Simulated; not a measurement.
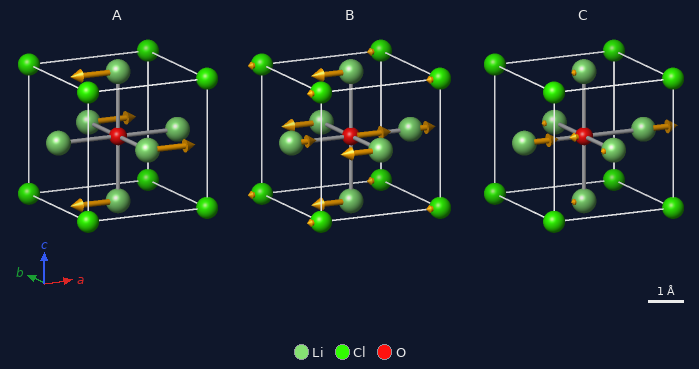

Three optical modes of solid Li₃ClO at the zone centre, in no order (one member of each degenerate set). The orange arrows are the displacements of the atoms (eigenvector over the root of the mass), of arbitrary overall length and sign. A ball-and-stick model of the cell of the calculation, seen from a free direction. Only the shorter bonds are drawn.

Computed with DFT PBE, scalar-relativistic, plane waves, PAW. Set-up: plane-wave cutoff 420 eV; k-point mesh 6 × 6 × 6; occupations gaussian; smearing width 0.05 eV; no spin polarisation.

Frequencies are those without the non-analytic (LO–TO) term.

Order them from the lowest to the highest frequency (imaginary ones first).

A (217 cm⁻¹), B (371 cm⁻¹), C (523 cm⁻¹). A, T₂u: The Cl and O atoms stay at rest; all motion is along a; atoms of one kind move against one another, with no net shift of their sublattice. B, T₁u: All motion is along a; the kinetic energy is shared as O 52 %, Li 44 %, Cl 4 %. C, T₁u: The Cl atoms hardly move; all motion is along a; it stretches short Li–O bonds (1.94 Å); the kinetic energy is shared as Li 81 %, O 19 %.

The PBE phonon run behind this took 7.4 s of wall time on 2 threads of Arm Neoverse V1, with a peak memory of 0.38 GiB. Command: `dft run input.yaml --threads 2 --pin off --max-ram 5120MiB --backend cpu --events-out ev --progress --plain --runs-dir out`. The host was shared, and the program was a development build.
